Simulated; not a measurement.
**Run report: SnO2, molecular dynamics (part 2 of 4)**

SnO2 (I4₁/amd, 18 atoms in the cell); DFT PBE, scalar-relativistic, plane waves, PAW, no spin polarisation; cutoff 420 eV, 2×2×2 k-mesh, Fermi–Dirac smearing of 0.02 eV. The structure derives from a Materials Project entry. Some settings of this run were made unusual or wrong on purpose.

Geometry of the input (Å; fractional positions):
```
-4.0001  -4.0001  0.0000
-2.0001  -2.0001  5.1237
-8.0003  4.0001  0.0000
Sn 0.0833  0.5000  0.8333
Sn 0.7500  0.5000  0.5000
Sn 0.4167  0.5000  0.1667
Sn 0.6667  0.0000  0.6667
Sn 0.3333  0.0000  0.3333
Sn 0.0000  0.0000  0.0000
O  0.8701  0.5930  0.6667
O  0.5368  0.5930  0.3333
O  0.2035  0.5930  1.0000
O  0.8799  0.9070  0.8333
O  0.5465  0.9070  0.5000
O  0.2132  0.9070  0.1667
O  0.4632  0.4070  0.6667
O  0.1299  0.4070  0.3333
O  0.7965  0.4070  1.0000
O  0.2868  0.0930  0.8333
O  0.9535  0.0930  0.5000
O  0.6201  0.0930  0.1667
```

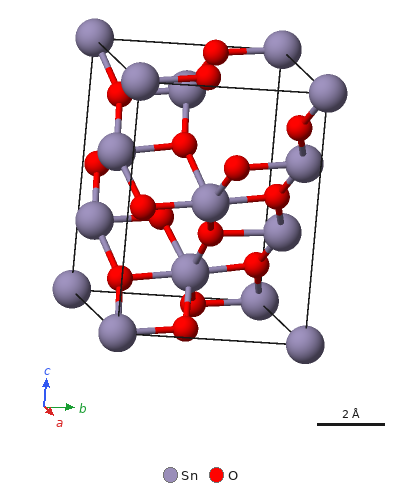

**Figure 1.** The geometry at step 3 of the log (ball-and-stick view of the cell of the calculation, seen slightly off an axis).

Log, continued:
```
md step    29: t =   232.00 fs  T =    77.8 K  F+E_penalty+E_count = -42952.45646076 eV  E_kin = 0.170990 eV  conserved = -42952.28547047 eV  P_inst = 5.6597 GPa  (7 SCF iters)
iter 1 solved again at ethr=1.26e-5 eV; its pass at ethr=3.10e-3 eV (dr2=1.96e-2 eV) is discarded
SCF iter   1: F=—  HF=-42952.412400 eV  |F-HF|=—  |Δ(HF+E_count)|=         —  Δρ=4.54e-3  dr2=2.22e-2  ethr=1.26e-5  ⟨swp⟩=8.5  Hψ=1989  notcnv=0  defer=2
preconditioner: auto → Resta (q_TF=auto, 2.529 Å⁻¹)  ε∞=3.4  [insulator: Δε(μ)=2.873 eV  Ē_g=19.226 eV  σ=0.020 eV  W_gap=1.00  n_scr=64 (ndim 8)  ℏωp=29.6 eV  f_vac=0.139  D(μ)=0.00/eV (n_scr^D=0)  ε∞_Penn≈3.4]
SCF iter   2: F=—  HF=-42952.408338 eV  |F-HF|=—  |Δ(HF+E_count)|=   4.06e-3  Δρ=2.26e-3  dr2=5.25e-3  ethr=1.26e-5  ⟨swp⟩=3.5  Hψ=773  notcnv=0  defer=12
SCF iter   3: F=—  HF=-42952.407913 eV  |F-HF|=—  |Δ(HF+E_count)|=   4.25e-4  Δρ=9.23e-4  dr2=1.62e-3  ethr=3.37e-6  ⟨swp⟩=2.0  Hψ=581  notcnv=0  defer=12
SCF iter   4: F=—  HF=-42952.407602 eV  |F-HF|=—  |Δ(HF+E_count)|=   3.11e-4  Δρ=1.95e-4  dr2=7.79e-5  ethr=1.04e-6  ⟨swp⟩=2.0  Hψ=500  notcnv=0  defer=12
SCF iter   5: F=—  HF=-42952.407783 eV  |F-HF|=—  |Δ(HF+E_count)|=   1.80e-4  Δρ=6.22e-5  dr2=8.84e-6  ethr=4.99e-8  ⟨swp⟩=2.0  Hψ=521  notcnv=0  defer=12
SCF iter   6: F=—  HF=-42952.407785 eV  |F-HF|=—  |Δ(HF+E_count)|=   2.58e-6  Δρ=3.98e-5  dr2=3.17e-6  ethr=5.67e-9  ⟨swp⟩=2.0  Hψ=534  notcnv=0  defer=12
SCF iter   7: F=—  HF=-42952.407785 eV  |F-HF|=—  |Δ(HF+E_count)|=   2.17e-7  Δρ=9.68e-6  dr2=1.82e-7  ethr=2.03e-9  ⟨swp⟩=2.0  Hψ=505  notcnv=0  defer=12
SCF iter   8: F=-42952.407786 eV  HF=-42952.407786 eV  |F-HF|=4.21e-8  |Δ(HF+E_count)|=   2.55e-7  Δρ=6.09e-6  dr2=7.45e-8  ethr=6.41e-11  ⟨swp⟩=5.0  Hψ=1297  notcnv=0
SCF 31 converged in 8 iterations: F = -42952.407786 eV  dr2 = 7.45e-8
md step    30: t =   240.00 fs  T =    60.4 K  F+E_penalty+E_count = -42952.40778559 eV  E_kin = 0.132661 eV  conserved = -42952.27512412 eV  P_inst = 5.9052 GPa  (8 SCF iters)
```

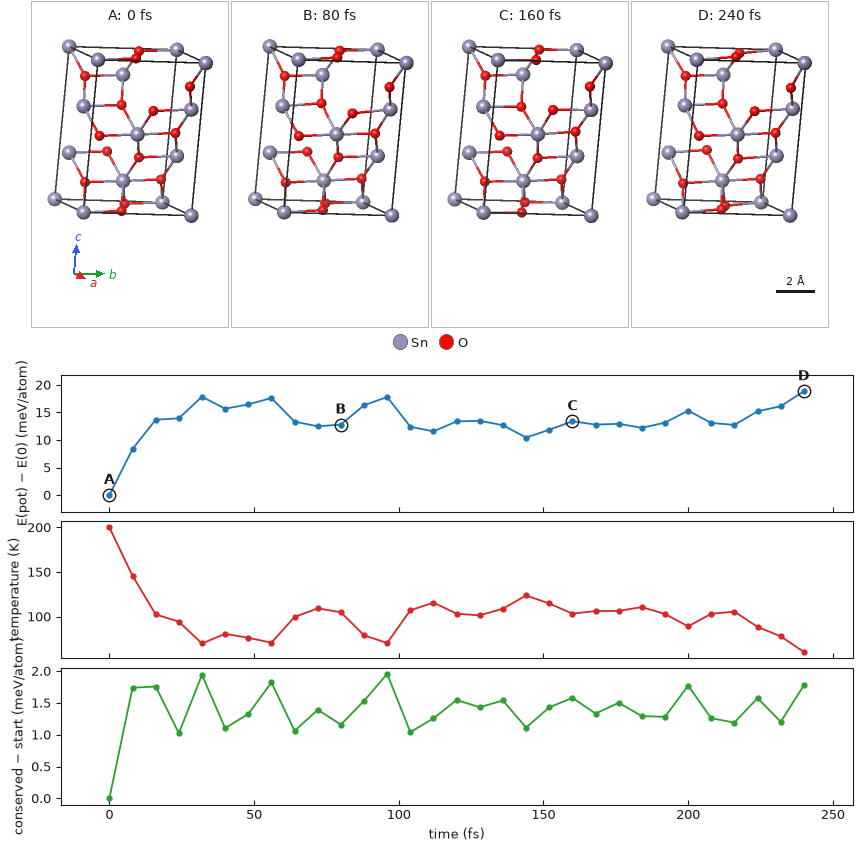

**Figure 2.** Frames of the molecular dynamics (ball-and-stick, reduced simulation cell, seen slightly off an axis) above the curves, on which the letters mark them. The trajectory kept here has 31 frames over 240 fs. The temperature starts at 200 K, ranges from 60 to 200 K and averages 100 K over the second half. The potential energy ends 18.8 meV/atom above its first value. The conserved quantity stays within 2 meV/atom. With the common drift removed, the root-mean-square displacement is 0.09 Å, and O9 has moved furthest (0.15 Å).

```
SCF converged after 8 iterations
Free energy (F): -42952.407786 eV
Harris-Foulkes:  -42952.407786 eV  (|F-HF|=4.21e-8)
Internal energy: -42952.407786 eV  (E = F + TS)
E sigma→0 (E₀):  -42952.407786 eV
Fermi energy:    8.450883 eV
--- Per-component energies (eV) ---
  E_band       = -660.275718
  E_kinetic    = 3245.522467
  E_local      = -10664.867738  (includes V_loc(G=0)·N_el)
  E_nonlocal   = 403.289737
  E_hartree    = 5357.629530
  E_xc         = -3162.161606
  E_vxc        = -1688.139037  (∫ρ·V_xc dr)
  E_paw        = -26787.824082  (= ΣΔE_a)
  E_vpaw       = -2671.372676  (= ΣTr[D̂ρ^β])
  E_aug_tail   = 0.029509  (compensation charges beyond the density's cutoff)
  E_ewald      = -11344.025603
  E_smearing   = -0.000000  (= −TS)
  E_closure    = -0.000000  (closes the sum)
  Σ components = -42952.407786   (vs F -42952.407786, Δ=0.00e0)
--- Forces (eV/Å), atoms counted from 1 ---
  atom   1  Sn    -0.11021700     0.15845842     0.14152931
  atom   2  Sn    -0.57157794    -0.07729213    -0.26571457
  atom   3  Sn     0.19123409    -0.45147183    -0.37630565
  atom   4  Sn     0.21779296    -0.03149464    -0.50157775
  atom   5  Sn    -0.49496079     0.20864528    -0.14095236
  atom   6  Sn    -0.26446652     0.00094714     1.08130712
  atom   7  O     -1.08842900     0.13430154    -0.65468649
  atom   8  O     -0.48474705     0.18908004     0.35928158
  atom   9  O      0.24265471     0.40145165    -0.50384404
  atom  10  O      0.16285349     0.33665230    -0.26565550
  atom  11  O      0.84787645     0.09628979     0.20892424
  atom  12  O      0.86592835     0.15888183     0.04656415
  atom  13  O      0.28260470    -0.58795756    -0.02390974
  atom  14  O      0.27931664     0.19242581     0.24579545
  atom  15  O      0.17931682     0.07785155     0.04613630
  atom  16  O     -0.07138560    -0.35981733    -0.24042136
  atom  17  O     -0.08692298    -0.56339033     0.34776710
  atom  18  O     -0.09689494     0.11642350     0.49576884
  max |Σ_I F_I| component: 2.36e-5 eV/Å
--- Stress (GPa, compression-positive) ---
        6.325070      -0.167749       0.669595
       -0.167749       5.596022      -0.024382
        0.669595      -0.024382       5.611638
  P = ⅓ Tr σ = 5.8442 GPa (58.442 kbar)
--- MD trajectory: 30 steps, t = 0.0 → 240.0 fs ---
  final state: T = 60.4 K   F+E_penalty+E_count = -42952.40778559 eV   E_kin = 0.132661 eV
  conserved energy: peak-to-peak 3.520e-2 eV (1.956e-3 eV/atom) over 240.0 fs
```

Trajectory as extended XYZ (Å, eV, eV/Å), 31 frames, from step=0 to step=30:
```
18
Lattice="-4.0001 -4.0001 0.0000 -2.0001 -2.0001 5.1237 -8.0003 4.0001 0.0000" Properties=species:S:1:pos:R:3:forces:R:3 step=0 time_fs=0.0 energy=-42952.74659 temperature=200.0 pressure_GPa=6.09
Sn   -8.0003    2.0001    2.5618    0.0034  -0.0032  -0.0007
Sn   -8.0003   -2.0001    2.5618    0.0033  -0.0032  -0.0007
Sn   -4.0001   -2.0001    2.5618    0.0033  -0.0032  -0.0007
Sn   -8.0003    0.0000    0.0000   -0.0033   0.0032   0.0007
Sn   -4.0001    0.0000    0.0000   -0.0033   0.0032   0.0007
Sn    0.0000    0.0000    0.0000   -0.0033   0.0032   0.0007
O   -10.0003   -2.0001    3.0386   -0.0045  -0.0013  -0.0467
O    -6.0002   -2.0001    3.0386   -0.0045  -0.0013  -0.0467
O   -10.0003    2.0001    3.0386   -0.0045  -0.0013  -0.0467
O   -12.0004   -2.0001    4.6469    0.0045   0.0013   0.0467
O    -8.0003   -2.0001    4.6469    0.0045   0.0013   0.0467
O    -4.0001   -2.0001    4.6469    0.0045   0.0013   0.0467
O    -8.0003    0.0000    2.0851    0.0009   0.0047   0.0470
O    -4.0001    0.0000    2.0851    0.0009   0.0047   0.0470
O   -12.0004    0.0000    2.0851    0.0009   0.0047   0.0470
O    -8.0003    2.0001    0.4767   -0.0009  -0.0047  -0.0470
O    -8.0003   -2.0001    0.4767   -0.0009  -0.0047  -0.0470
O    -4.0001   -2.0001    0.4767   -0.0009  -0.0047  -0.0470
18
Lattice="-4.0001 -4.0001 0.0000 -2.0001 -2.0001 5.1237 -8.0003 4.0001 0.0000" Properties=species:S:1:pos:R:3:forces:R:3 step=1 time_fs=8.0 energy=-42952.59599 temperature=145.7 pressure_GPa=6.08
Sn   -8.0020    2.0000    2.5496   -0.3275   0.1976   0.1414
Sn   -7.9954   -2.0025    2.5567   -0.6656   0.3236  -0.0699
Sn   -3.9829   -2.0030    2.5893   -0.5410   0.2204  -0.6910
Sn   -8.0027   -0.0099   -0.0065   -0.0930   0.2423   0.0831
Sn   -4.0071   -0.0057    0.0048    0.1329   0.0612  -0.5237
Sn   -0.0138   -0.0038    0.0008    0.7537   0.4202   0.4429
O   -10.0348   -2.0080    3.0316    1.0748  -0.0229  -0.0726
O    -6.0243   -1.9558    2.9696    0.8802  -0.0778   0.7916
O   -10.0188    2.0173    3.0721    0.4794  -0.0060  -0.4878
O   -11.9860   -1.9836    4.6119   -0.4461  -0.0394   0.5657
O    -7.9975   -1.9735    4.6335   -0.1282  -0.0919   0.1248
O    -3.9889   -1.9756    4.6628   -0.7638  -0.0109  -0.0276
O    -8.0326    0.0249    2.0970   -0.0621  -0.5644  -0.3663
O    -3.9928    0.0165    2.0711   -0.0411  -0.5158   0.3090
O   -11.9936    0.0003    2.1114   -0.0824   0.2657  -0.2532
O    -7.9790    2.0261    0.4733   -0.0533  -0.5763  -0.1038
O    -7.9813   -2.0116    0.4782   -0.0448   0.3858  -0.1595
O    -3.9521   -1.9926    0.4617   -0.0721  -0.2112   0.2969
18
Lattice="-4.0001 -4.0001 0.0000 -2.0001 -2.0001 5.1237 -8.0003 4.0001 0.0000" Properties=species:S:1:pos:R:3:forces:R:3 step=2 time_fs=16.0 energy=-42952.50054 temperature=102.4 pressure_GPa=5.89
Sn   -8.0055    2.0010    2.5380   -0.1512   0.2174   0.3428
Sn   -7.9940   -2.0033    2.5512   -0.5439   0.3321  -0.1100
Sn   -3.9685   -2.0048    2.6131   -0.8236   0.3903  -1.1497
Sn   -8.0056   -0.0184   -0.0126   -0.2021   0.3431   0.0266
Sn   -4.0134   -0.0112    0.0069    0.0175   0.1296  -0.6109
Sn   -0.0237   -0.0055    0.0040    0.9326   0.6619   0.6442
O   -10.0278   -2.0168    3.0218    0.8699  -0.0473  -0.0483
O    -6.0145   -1.9145    2.9311    0.7099  -0.1837   1.0919
O   -10.0188    2.0342    3.0869    0.4985  -0.0319  -0.5824
O   -11.9888   -1.9686    4.5987   -0.3435  -0.0950   0.6208
O    -7.9997   -1.9505    4.6250    0.0127  -0.1605   0.1643
O    -4.0071   -1.9515    4.6776   -0.4148  -0.0550  -0.0442
O    -8.0674    0.0279    2.0947   -0.0397  -0.5399  -0.4534
O    -3.9870    0.0131    2.0690   -0.0189  -0.4317   0.3405
O   -11.9900    0.0108    2.1279   -0.1065   0.0462  -0.4113
O    -7.9598    2.0298    0.4658   -0.1180  -0.5859  -0.0613
O    -7.9640   -2.0083    0.4735   -0.1000   0.2696  -0.1476
O    -3.9069   -1.9932    0.4582   -0.1792  -0.2591   0.3879
18
Lattice="-4.0001 -4.0001 0.0000 -2.0001 -2.0001 5.1237 -8.0003 4.0001 0.0000" Properties=species:S:1:pos:R:3:forces:R:3 step=3 time_fs=24.0 energy=-42952.49580 temperature=94.2 pressure_GPa=5.51
Sn   -8.0097    2.0031    2.5283    0.3484  -0.0202   0.5660
Sn   -7.9955   -2.0023    2.5451    0.2271   0.1147  -0.1308
Sn   -3.9583   -2.0046    2.6310   -0.6947   0.4311  -1.3330
Sn   -8.0095   -0.0253   -0.0185   -0.2612   0.3681  -0.1426
Sn   -4.0196   -0.0159    0.0058   -0.2101   0.1313  -0.3780
Sn   -0.0287   -0.0037    0.0104    0.7231   0.6002   0.5097
O    -9.9872   -2.0275    3.0101   -0.3384  -0.0713   0.0555
O    -5.9772   -1.8803    2.9348   -0.2934  -0.3132   0.9820
O    -9.9996    2.0500    3.0791    0.0187  -0.0863  -0.2803
O   -12.0048   -1.9574    4.6094    0.1460  -0.1674   0.2100
O    -8.0014   -1.9338    4.6227    0.2288  -0.2069   0.1500
O    -4.0413   -1.9296    4.6907    0.6791  -0.1336  -0.0503
O    -8.1037    0.0101    2.0749    0.0712  -0.0003  -0.1845
O    -3.9819   -0.0070    2.0801    0.0494   0.1457   0.1174
O   -11.9905    0.0231    2.1285   -0.0763  -0.3991  -0.3628
O    -7.9451    2.0110    0.4560   -0.1794  -0.0851   0.0110
O    -7.9506   -1.9946    0.4631   -0.1307  -0.2533  -0.0096
O    -3.8686   -2.0039    0.4696   -0.3076  -0.0544   0.2703
18
Lattice="-4.0001 -4.0001 0.0000 -2.0001 -2.0001 5.1237 -8.0003 4.0001 0.0000" Properties=species:S:1:pos:R:3:forces:R:3 step=4 time_fs=32.0 energy=-42952.42559 temperature=69.8 pressure_GPa=5.43
Sn   -8.0122    2.0051    2.5215    0.6371  -0.3310   0.6494
Sn   -7.9957   -2.0008    2.5383    0.7414  -0.0350  -0.0813
Sn   -3.9518   -2.0021    2.6419   -0.4645   0.2765  -1.3177
Sn   -8.0149   -0.0301   -0.0252   -0.1714   0.3412  -0.3003
Sn   -4.0269   -0.0200    0.0028   -0.0864   0.0528  -0.0055
Sn   -0.0300    0.0012    0.0196    0.6434   0.3255   0.1611
O    -9.9597   -2.0409    3.0006   -1.1358  -0.0897   0.1799
O    -5.9513   -1.8582    2.9765   -0.8895  -0.4095   0.5794
O    -9.9796    2.0624    3.0606   -0.4288  -0.1374   0.1142
O   -12.0152   -1.9525    4.6283    0.4145  -0.2193  -0.2259
O    -7.9943   -1.9250    4.6263    0.0665  -0.2501   0.0686
O    -4.0493   -1.9128    4.7018    1.1509  -0.2133  -0.0560
O    -8.1373   -0.0076    2.0480    0.1913   0.3875   0.1928
O    -3.9749   -0.0215    2.0957    0.0773   0.5840  -0.1403
O   -11.9939    0.0200    2.1151   -0.0464  -0.4178  -0.0857
O    -7.9374    1.9889    0.4466   -0.1932   0.3989   0.0436
O    -7.9422   -1.9906    0.4523   -0.1062  -0.5619   0.1244
O    -3.8422   -2.0166    0.4915   -0.4003   0.2984   0.0992
18
Lattice="-4.0001 -4.0001 0.0000 -2.0001 -2.0001 5.1237 -8.0003 4.0001 0.0000" Properties=species:S:1:pos:R:3:forces:R:3 step=5 time_fs=40.0 energy=-42952.46454 temperature=80.7 pressure_GPa=5.55
Sn   -8.0113    2.0054    2.5181    0.4871  -0.5521   0.5974
Sn   -7.9921   -1.9994    2.5311    0.4401   0.0372   0.1116
Sn   -3.9477   -1.9982    2.6460   -0.5004   0.1333  -1.1298
Sn   -8.0211   -0.0333   -0.0335    0.0423   0.2774  -0.2687
Sn   -4.0347   -0.0237   -0.0003    0.4674  -0.0307   0.4430
Sn   -0.0279    0.0078    0.0295    0.9226   0.0446  -0.2153
O    -9.9760   -2.0578    2.9980   -0.6867  -0.0815   0.1455
O    -5.9597   -1.8519    3.0404   -0.4702  -0.4238  -0.1026
O    -9.9762    2.0695    3.0464   -0.3481  -0.1525   0.3347
O   -12.0096   -1.9562    4.6384    0.1339  -0.2088  -0.3942
O    -7.9846   -1.9258    4.6325   -0.4843  -0.2881  -0.0498
O    -4.0129   -1.9043    4.7108    0.3793  -0.2555  -0.1217
O    -8.1634   -0.0105    2.0286    0.2602   0.2534   0.3926
O    -3.9649   -0.0134    2.1058    0.0175   0.4391  -0.2086
O   -11.9992    0.0008    2.0984   -0.0426   0.1059   0.2771
O    -7.9371    1.9821    0.4389   -0.1533   0.4533   0.0344
O    -7.9379   -2.0084    0.4464   -0.0482  -0.2328   0.1841
O    -3.8312   -2.0179    0.5172   -0.4163   0.4814  -0.0298
18
Lattice="-4.0001 -4.0001 0.0000 -2.0001 -2.0001 5.1237 -8.0003 4.0001 0.0000" Properties=species:S:1:pos:R:3:forces:R:3 step=6 time_fs=48.0 energy=-42952.45059 temperature=76.1 pressure_GPa=6.00
Sn   -8.0079    2.0028    2.5178   -0.0209  -0.5713   0.4152
Sn   -7.9863   -1.9978    2.5245   -0.2095   0.2371   0.3637
Sn   -3.9462   -1.9936    2.6442   -0.6324   0.1520  -0.7676
Sn   -8.0270   -0.0349   -0.0431    0.1962   0.2575  -0.0116
Sn   -4.0400   -0.0277   -0.0011    0.7765  -0.0150   0.9062
Sn   -0.0211    0.0146    0.0384    1.3330  -0.0541  -0.4154
O   -10.0188   -2.0778    3.0010    0.3866  -0.0493  -0.0324
O    -5.9862   -1.8620    3.1004    0.3049  -0.3364  -0.8909
O    -9.9862    2.0707    3.0452    0.1147  -0.1260   0.3043
O   -11.9988   -1.9679    4.6333   -0.3508  -0.1335  -0.2393
O    -7.9936   -1.9378    4.6367   -0.7039  -0.2845  -0.1038
O    -3.9619   -1.9056    4.7151   -0.8481  -0.2249  -0.2378
O    -8.1795   -0.0035    2.0243    0.2720  -0.1257   0.3027
O    -3.9543    0.0116    2.1080   -0.0805  -0.1266  -0.0891
O   -12.0060   -0.0143    2.0924   -0.0420   0.6224   0.4650
O    -7.9427    1.9929    0.4325   -0.1058   0.1184   0.0588
O    -7.9355   -2.0351    0.4475   -0.0193   0.4141   0.1353
O    -3.8363   -2.0005    0.5418   -0.3706   0.2457  -0.1633
18
Lattice="-4.0001 -4.0001 0.0000 -2.0001 -2.0001 5.1237 -8.0003 4.0001 0.0000" Properties=species:S:1:pos:R:3:forces:R:3 step=7 time_fs=56.0 energy=-42952.42983 temperature=70.8 pressure_GPa=6.35
Sn   -8.0046    1.9972    2.5196   -0.4489  -0.3505   0.1248
Sn   -7.9815   -1.9950    2.5198   -0.5501   0.3279   0.5756
Sn   -3.9480   -1.9882    2.6384   -0.6006   0.2563  -0.3153
Sn   -8.0320   -0.0353   -0.0528    0.0569   0.2737   0.3080
Sn   -4.0413   -0.0317    0.0028    0.5820   0.2674   0.9375
Sn   -0.0073    0.0212    0.0451    1.1103   0.0315  -0.4191
O   -10.0467   -2.0997    3.0028    0.9525   0.0040  -0.2057
O    -6.0010   -1.8850    3.1261    0.5301  -0.2104  -1.1740
O    -9.9917    2.0670    3.0557    0.3325  -0.0749   0.1269
O   -12.0016   -1.9847    4.6190   -0.3717  -0.0380   0.0909
O    -8.0298   -1.9607    4.6370   -0.0306  -0.1966  -0.1030
O    -3.9436   -1.9156    4.7102   -1.1886  -0.1645  -0.1890
O    -8.1852   -0.0014    2.0316    0.2403  -0.2627   0.0680
O    -3.9468    0.0317    2.1066   -0.1454  -0.5358   0.0429
O   -12.0145   -0.0055    2.1044   -0.0042   0.5278   0.3250
O    -7.9525    2.0082    0.4284   -0.0936  -0.2201   0.1713
O    -7.9338   -2.0459    0.4539   -0.0741   0.6678  -0.0226
O    -3.8557   -1.9737    0.5600   -0.2969  -0.3028  -0.3423
```

Timing: the PBE dynamics run behind this (18 atoms in its input) took 98 s of wall time on 4 threads (processor not recorded). The command was `dft run input.yaml --threads 4 --pin off --max-ram 5120MiB --backend cpu --events-out ev --progress --plain --runs-dir out`. The program was a development build.
